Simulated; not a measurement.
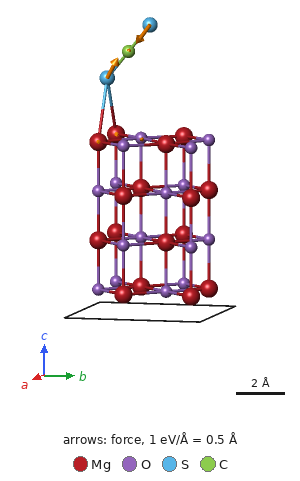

Starting geometry of a slab of composition Mg$_{16}$CS$_{2}$O$_{16}$ (cut from the Fm-3m phase) with the computed forces as orange arrows. The picture is a ball-and-stick view of the cell of the calculation, outlined in the plane, without the vacuum (origin shifted), seen slightly off an axis.

Case: 1 CS2 a cell, tilted, over a hollow Mg-Mg site. The slab is the (1 0 0) face of MgO with CS2 on it. 16 atoms are held fixed.

Computed with DFT PBE+D3(BJ), scalar-relativistic, plane waves, PAW.

Input
```yaml
crystal:
  lattice:
    - [5.9506164706, 0.0, 0.0]
    - [0.0, 5.9506164706, 0.0]
    - [0.0, 0.0, 26.7135818879]
  atoms:
    - { symbol: Mg, position: [0.25, 0.25, 0.2994731307] }
    - { symbol: Mg, position: [0.25, 0.75, 0.2994731307] }
    - { symbol: Mg, position: [0.75, 0.25, 0.2994731307] }
    - { symbol: Mg, position: [0.75, 0.75, 0.2994731307] }
    - { symbol: O, position: [0.5, 0.5, 0.2994731307] }
    - { symbol: O, position: [0.5, 0.0, 0.2994731307] }
    - { symbol: O, position: [0.0, 0.5, 0.2994731307] }
    - { symbol: O, position: [0.0, 0.0, 0.2994731307] }
    - { symbol: Mg, position: [0.5, 0.5, 0.3782293469] }
    - { symbol: Mg, position: [0.5, 0.0, 0.3782293469] }
    - { symbol: Mg, position: [0.0, 0.5, 0.3782293469] }
    - { symbol: Mg, position: [0.0, 0.0, 0.3782293469] }
    - { symbol: O, position: [0.75, 0.75, 0.3782293469] }
    - { symbol: O, position: [0.75, 0.25, 0.3782293469] }
    - { symbol: O, position: [0.25, 0.75, 0.3782293469] }
    - { symbol: O, position: [0.25, 0.25, 0.3782293469] }
    - { symbol: Mg, position: [0.75, 0.75, 0.4573170326] }
    - { symbol: Mg, position: [0.75, 0.25, 0.4573170326] }
    - { symbol: Mg, position: [0.25, 0.75, 0.4573170326] }
    - { symbol: Mg, position: [0.25, 0.25, 0.4573170326] }
    - { symbol: O, position: [0.0, 0.0, 0.4570982193] }
    - { symbol: O, position: [0.0, 0.5, 0.4570982193] }
    - { symbol: O, position: [0.5, 0.0, 0.4570982193] }
    - { symbol: O, position: [0.5, 0.5, 0.4570982193] }
    - { symbol: Mg, position: [0.0, 0.0, 0.5355690224] }
    - { symbol: Mg, position: [0.0, 0.5, 0.5355690224] }
    - { symbol: Mg, position: [0.5, 0.0, 0.5355690224] }
    - { symbol: Mg, position: [0.5, 0.5, 0.5355690224] }
    - { symbol: O, position: [0.25, 0.25, 0.5374532305] }
    - { symbol: O, position: [0.25, 0.75, 0.5374532305] }
    - { symbol: O, position: [0.75, 0.25, 0.5374532305] }
    - { symbol: O, position: [0.75, 0.75, 0.5374532305] }
    - { symbol: S, position: [0.75, 1.0, 0.6317872667] }
    - { symbol: C, position: [0.8047199437, 1.1720573192, 0.6767456704] }
    - { symbol: S, position: [0.8594398875, 1.3441146384, 0.7217040742] }
basis:
  ecutwfc: 420
kpoints:
  mp_grid: { grid: [3, 3, 1] }
hamiltonian:
  xc: pbe
  dispersion: d3bj
scf:
  occupations: { method: gaussian, width: 0.05 }
output:
  forces: true
  eigenvalues: true
  write_density: true
  write_potential: true
  elf: true
  volumetric_format: npy
relax:
  adjacent_minimum: "off"
  f_tol: 0.04
  max_steps: 100
  constraints: [{ sites: [0, 1, 2, 3, 4, 5, 6, 7, 8, 9, 10, 11, 12, 13, 14, 15] }]
efield:
  axis: 3
  dipole_correction: true
  ramp_width: 0.04
```

Command:
```bash
dft run input.yaml --threads 4 --pin off --max-ram 10240MiB --backend cpu --events-out ev --progress --plain --runs-dir out
```

What follows when this structure is relaxed?

Answer. It isn't relaxed: the largest force vector, on S atoms, is 2.23 eV/Å. The final displacements have little in common with the starting forces (cosine between the two patterns 0.29). Over 20 accepted moves (23 points after the start) the energy falls by 0.369 eV per cell of the calculation. Largest force component left free by the constraints: 1.9 eV/Å at the start, 0.029 eV/Å at the end. 3 steps only repeated the SCF at the same geometry. The forces were under the threshold at step 11 (counted from 0), but the run went on from there. The atom that moves furthest is S35 (2.55 Å at 44° to the normal (−c side)). Largest moves by element: S 2.55 Å, C 1.38 Å, O 0.01 Å, Mg 0.01 Å. The cell doesn't change. Near-neighbour distances that change, for instance: Mg26–S35 5.127 → 3.217 Å, Mg27–S33 2.970 → 3.856 Å, Mg25–S33 2.970 → 3.221 Å, C34–S35 1.611 → 1.562 Å. Bond angles that change, for instance: S33–C34–S35 180.0° → 177.5°.

Limits of the set-up: the periodic images lie only 6.0 Å apart, so the values are limited by the cell's size.

The PBE+D3(BJ) relaxation behind this (35 atoms in its input) needed 12 min on 4 threads of Arm Neoverse V2, with a peak memory of 3.1 GiB. The host was shared with other jobs. The program was a development build.
